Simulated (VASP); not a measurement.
## GdIn3: geometry relaxation (part 2 of 4)

The same run, continued: GdIn3 (4 atoms in the cell); Kohn-Sham DFT of a periodic cell, PBEsol, VASP PAW PBE potentials, recommended, spin-polarised (VASP 6.6.1); cutoff 600 eV, 5×5×5 k-mesh, fermi-dirac of 0.05 eV, collinear spins. The structure derives from a Materials Project entry. It belongs to a series of runs on one base structure; here: xc = PBEsol.

Geometry of the input (Å; fractional positions):
```
4.6393  0.0000  0.0000
0.0000  4.6393  0.0000
0.0000  0.0000  4.6393
Gd 0.0000  0.0000  0.0000
In 0.5000  0.5000  0.0000
In 0.0000  0.5000  0.5000
In 0.5000  0.0000  0.5000
```

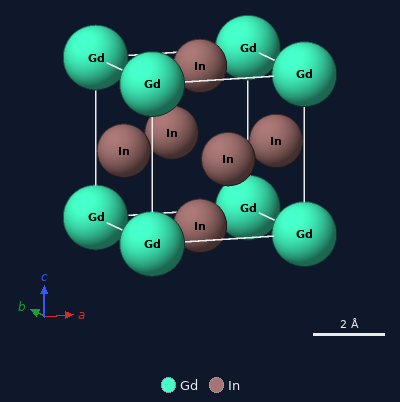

*The structure as given in the input (spheres-only view of the cell of the calculation, seen at an oblique angle).*

Parts of OUTCAR, continued
```
 Subroutine GETGRP returns: Found 48 space group operations
 (whereof 48 operations were pure point group operations)
 out of a pool of 48 trial point group operations.

The static configuration has the point symmetry O_h .

Analysis of symmetry for dynamics (positions and initial velocities):
=====================================================================
 Subroutine PRICEL returns:
 Original cell was already a primitive cell.

 Routine SETGRP: Setting up the symmetry group for a
 simple cubic supercell.

 Subroutine GETGRP returns: Found 48 space group operations
 (whereof 48 operations were pure point group operations)
 out of a pool of 48 trial point group operations.

The dynamic configuration has the point symmetry O_h .

Analysis of structural, dynamic, and magnetic symmetry:
=====================================================================
 Subroutine PRICEL returns:
 Original cell was already a primitive cell.

 Routine SETGRP: Setting up the symmetry group for a
 simple cubic supercell.

 Subroutine GETGRP returns: Found 48 space group operations
 (whereof 48 operations were pure point group operations)
 out of a pool of 48 trial point group operations.

The overall configuration has the point symmetry O_h .

 Subroutine INISYM returns: Found 48 space group operations
 (whereof 48 operations are pure point group operations),
 and found     1 'primitive' translations

----------------------------------------------------------------------------------------

                                     Primitive cell

  volume of cell :      99.8547

  direct lattice vectors                    reciprocal lattice vectors
     4.639340270  0.000000000  0.000000000     0.215547889  0.000000000  0.000000000
     0.000000000  4.639340270  0.000000000     0.000000000  0.215547889  0.000000000
     0.000000000  0.000000000  4.639340270     0.000000000  0.000000000  0.215547889

  length of vectors
     4.639340270  4.639340270  4.639340270     0.215547889  0.215547889  0.215547889

  position of ions in fractional coordinates (direct lattice)
     0.000000000  0.000000000  0.000000000
     0.500000000  0.500000000  0.000000000
     0.000000000  0.500000000  0.500000000
     0.500000000  0.000000000  0.500000000

  ion indices of the primitive-cell ions
   primitive index   ion index
                 1           1
                 2           2
                 3           3
                 4           4

----------------------------------------------------------------------------------------

 KPOINTS: Automatic mesh

Automatic generation of k-mesh.
 Grid dimensions read from file:
 generate k-points for:    5    5    5

 Generating k-lattice:

  Cartesian coordinates                     Fractional coordinates (reciprocal lattice)
     0.043109578  0.000000000  0.000000000     0.200000000  0.000000000  0.000000000
     0.000000000  0.043109578  0.000000000     0.000000000  0.200000000  0.000000000
     0.000000000  0.000000000  0.043109578     0.000000000  0.000000000  0.200000000

  Length of vectors
     0.043109578  0.043109578  0.043109578

  Shift w.r.t. Gamma in fractional coordinates (k-lattice)
     0.000000000  0.000000000  0.000000000

 Subroutine IBZKPT returns following result:
 ===========================================

 Found     10 irreducible k-points:

 Following reciprocal coordinates:
            Coordinates               Weight
  0.000000  0.000000  0.000000      1.000000
  0.200000  0.000000  0.000000      6.000000
  0.400000  0.000000  0.000000      6.000000
  0.200000  0.200000  0.000000     12.000000
  0.400000  0.200000  0.000000     24.000000
  0.400000  0.400000  0.000000     12.000000
  0.200000  0.200000  0.200000      8.000000
  0.400000  0.200000  0.200000     24.000000
  0.400000  0.400000  0.200000     24.000000
  0.400000  0.400000  0.400000      8.000000
   k-points           NKPTS =     10   k-points in BZ     NKDIM =     10   number of bands    NBANDS=     38
   number of dos      NEDOS =    301   number of ions     NIONS =      4
   total plane-waves  NPLWV =  64000
   dimension x,y,z NGX =    40 NGY =   40 NGZ =   40
   dimension x,y,z NGXF=    80 NGYF=   80 NGZF=   80
   ions per type =               1   3
   NGX,Y,Z   is equivalent  to a cutoff of  14.33, 14.33, 14.33 a.u.
   NGXF,Y,Z  is equivalent  to a cutoff of  28.67, 28.67, 28.67 a.u.
 SYSTEM =  GdIn3
   PREC   = accura    normal or accurate (medium, high low for compatibility)
   ISTART =      0    job   : 0-new  1-cont  2-samecut
   ICHARG =      2    charge: 1-file 2-atom 10-const
   ISPIN  =      2    spin polarized calculation?
   LNONCOLLINEAR =      F non collinear calculations
   LSORBIT =      F    spin-orbit coupling
   LASPH  =      T    aspherical Exc in radial PAW
   ENCUT  =  600.0 eV  44.10 Ry    6.64 a.u.   9.27  9.27  9.27*2*pi/ulx,y,z
   NELM   =    120;   NELMIN=  2; NELMDL= -5     # of ELM steps
   EDIFF  = 0.1E-05   stopping-criterion for ELM
   LREAL  =      F    real-space projection
   EDIFFG = -.5E-02   stopping-criterion for IOM
   NSW    =     40    number of steps for IOM
   IBRION =      2    ionic relax: 0-MD 1-quasi-New 2-CG
   NFREE  =      1    steps in history (QN), initial steepest desc. (CG)
   ISIF   =      3    stress and relaxation
   ISYM   =      2    0-nonsym 1-usesym 2-fastsym
   POTIM  = 0.5000    time-step for ionic-motion
   TEBEG  =    0.0;   TEEND  =   0.0 temperature during run
   PSTRESS=    0.0 pullay stress
   NELECT =      57.0000    total number of electrons
   NUPDOWN=      -1.0000    fix difference up-down
   EMIN   =  10.00;   EMAX   =-10.00  energy-range for DOS
   EFERMI =   0.00;   METHOD = LEGACY
   ISMEAR =    -1;   SIGMA  =   0.05  broadening in eV -4-tet -1-fermi 0-gaus
   EFERMI_NEDOS =   21; number of points for ismear=-14 and -15
   IALGO  =     38    algorithm
   IMIX   =      4    mixing-type and parameters
     AMIX     =   0.40;   BMIX     =  1.00
     AMIX_MAG =   1.60;   BMIX_MAG =  1.00
  volume/ion in A,a.u.               =      24.96       168.46
  Fermi-wavevector in a.u.,A,eV,Ry     =   1.358033  2.566310 25.092582  1.844253
  Thomas-Fermi vector in A             =   2.484901
   LORBIT       =     11    0 simple, 1 ext, 2 COOP (PROOUT), +10 PAW based schemes
   GGA     = PS    functional components
   LHFCALC =     F    Hartree Fock is set to
   AEXX    =    0.0000 exact exchange contribution
   IVDW    =     0    specifies the selected vdW correction
   LEPSILON=     F    determine dielectric tensor
   LRPA    =     F    only Hartree local field effects (RPA)
 conjugate gradient relaxation of ions
 spin polarized calculation
  energy-cutoff  :      600.00
  volume of cell :       99.85
 maximum number of plane-waves:      3353
 NGX is ok and might be reduce to    40
   NGX = 19   NGY = 19   NGZ = 19

--------------------------------------- Ionic step        1  -------------------------------------------

 number of electron      57.0000002 magnetization       6.8998192

 Free energy of the ion-electron system (eV)
  ---------------------------------------------------
  ext. energy  EPLUGINS =         0.00000000
  ---------------------------------------------------
  free energy    TOTEN  =       -22.97395225 eV

  energy without entropy =      -22.95210100  energy(sigma->0) =      -22.96302662

------------------------ aborting loop because EDIFF is reached ----------------------------------------

  FORCE on cell =-STRESS in cart. coord.  units (eV):
  Direction    XX          YY          ZZ          XY          YZ          ZX
  --------------------------------------------------------------------------------------
  -------------------------------------------------------------------------------------
  Total       -1.3938619     -1.3938619     -1.3938619     -0.0000000     -0.0000000     -0.0000000
  in kB      -22.3646260    -22.3646260    -22.3646260     -0.0000000     -0.0000000     -0.0000000
  external PRESSURE =     -22.3646260 kB  Pullay stress =       0.0000000 kB

 VOLUME and BASIS-vectors are now :
 -----------------------------------------------------------------------------
  energy-cutoff  :      600.00
  volume of cell :       99.85
      direct lattice vectors                 reciprocal lattice vectors
     4.639340270  0.000000000  0.000000000     0.215547889  0.000000000  0.000000000
     0.000000000  4.639340270  0.000000000     0.000000000  0.215547889  0.000000000
     0.000000000  0.000000000  4.639340270     0.000000000  0.000000000  0.215547889

 POSITION                                       TOTAL-FORCE (eV/Angst)
 -----------------------------------------------------------------------------------
      0.00000      0.00000      0.00000         0.000000      0.000000      0.000000
      2.31967      2.31967      0.00000         0.000000      0.000000      0.000000
      0.00000      2.31967      2.31967         0.000000      0.000000      0.000000
      2.31967      0.00000      2.31967         0.000000      0.000000      0.000000
 -----------------------------------------------------------------------------------
    total drift:                               -0.000000     -0.000000     -0.000000

  FREE ENERGIE OF THE ION-ELECTRON SYSTEM (eV)
  ---------------------------------------------------
  free  energy   TOTEN  =       -22.9739522467 eV

  energy  without entropy=      -22.9521010028  energy(sigma->0) =      -22.96302662

--------------------------------------- Ionic step        2  -------------------------------------------

 number of electron      56.9999986 magnetization       6.9076274

------------------------ aborting loop because EDIFF is reached ----------------------------------------

  FORCE on cell =-STRESS in cart. coord.  units (eV):
  Direction    XX          YY          ZZ          XY          YZ          ZX
  --------------------------------------------------------------------------------------
  -------------------------------------------------------------------------------------
  Total        0.3800696      0.3800696      0.3800696     -0.0000000     -0.0000000      0.0000000
  in kB        6.4164366      6.4164366      6.4164366     -0.0000000     -0.0000000      0.0000000
  external PRESSURE =       6.4164366 kB  Pullay stress =       0.0000000 kB

 VOLUME and BASIS-vectors are now :
 -----------------------------------------------------------------------------
  energy-cutoff  :      600.00
  volume of cell :       94.90
      direct lattice vectors                 reciprocal lattice vectors
     4.561348789 -0.000000000 -0.000000000     0.219233399  0.000000000 -0.000000000
    -0.000000000  4.561348789  0.000000000     0.000000000  0.219233399  0.000000000
     0.000000000 -0.000000000  4.561348789     0.000000000 -0.000000000  0.219233399

 POSITION                                       TOTAL-FORCE (eV/Angst)
 -----------------------------------------------------------------------------------
      0.00000      0.00000      0.00000         0.000000     -0.000000      0.000000
      2.28067      2.28067      0.00000         0.000000     -0.000000      0.000000
      0.00000      2.28067      2.28067        -0.000000      0.000000      0.000000
      2.28067     -0.00000      2.28067        -0.000000      0.000000      0.000000
 -----------------------------------------------------------------------------------
    total drift:                               -0.000000     -0.000000     -0.000000

  FREE ENERGIE OF THE ION-ELECTRON SYSTEM (eV)
  ---------------------------------------------------
  free  energy   TOTEN  =       -23.0015367582 eV

  energy  without entropy=      -22.9822694645  energy(sigma->0) =      -22.99190311

--------------------------------------- Ionic step        3  -------------------------------------------

 number of electron      56.9999986 magnetization       6.9048745

------------------------ aborting loop because EDIFF is reached ----------------------------------------

  FORCE on cell =-STRESS in cart. coord.  units (eV):
  Direction    XX          YY          ZZ          XY          YZ          ZX
  --------------------------------------------------------------------------------------
  -------------------------------------------------------------------------------------
  Total       -0.0455816     -0.0455816     -0.0455816      0.0000000      0.0000000      0.0000000
  in kB       -0.7619476     -0.7619476     -0.7619476      0.0000000      0.0000000      0.0000000
  external PRESSURE =      -0.7619476 kB  Pullay stress =       0.0000000 kB

 VOLUME and BASIS-vectors are now :
 -----------------------------------------------------------------------------
  energy-cutoff  :      600.00
  volume of cell :       95.85
      direct lattice vectors                 reciprocal lattice vectors
     4.576411853 -0.000000000 -0.000000000     0.218511802  0.000000000 -0.000000000
    -0.000000000  4.576411853  0.000000000     0.000000000  0.218511802  0.000000000
     0.000000000 -0.000000000  4.576411853     0.000000000 -0.000000000  0.218511802

 POSITION                                       TOTAL-FORCE (eV/Angst)
 -----------------------------------------------------------------------------------
      0.00000      0.00000      0.00000        -0.000000      0.000000      0.000000
      2.28821      2.28821      0.00000         0.000000     -0.000000      0.000000
      0.00000      2.28821      2.28821         0.000000     -0.000000      0.000000
      2.28821     -0.00000      2.28821        -0.000000     -0.000000      0.000000
 -----------------------------------------------------------------------------------
    total drift:                               -0.000000     -0.000000     -0.000000

  FREE ENERGIE OF THE ION-ELECTRON SYSTEM (eV)
  ---------------------------------------------------
  free  energy   TOTEN  =       -23.0034577105 eV

  energy  without entropy=      -22.9838906490  energy(sigma->0) =      -22.99367418

--------------------------------------- Ionic step        4  -------------------------------------------

 number of electron      56.9999986 magnetization       6.9049134

------------------------ aborting loop because EDIFF is reached ----------------------------------------

  FORCE on cell =-STRESS in cart. coord.  units (eV):
  Direction    XX          YY          ZZ          XY          YZ          ZX
  --------------------------------------------------------------------------------------
  -------------------------------------------------------------------------------------
  Total       -0.0406038     -0.0406038     -0.0406038      0.0000000      0.0000000     -0.0000000
  in kB       -0.6794556     -0.6794556     -0.6794556      0.0000000      0.0000000     -0.0000000
  external PRESSURE =      -0.6794556 kB  Pullay stress =       0.0000000 kB

 VOLUME and BASIS-vectors are now :
```

Time and hardware: the PBEsol cell relaxation behind this (4 atoms in its input) took 15 min (wall time) on one MPI rank of Intel Xeon 6975P-C (Granite Rapids). Launch command: `mpirun -np 1 vasp_std > vasp.out`. The host was shared, so the time is rough.
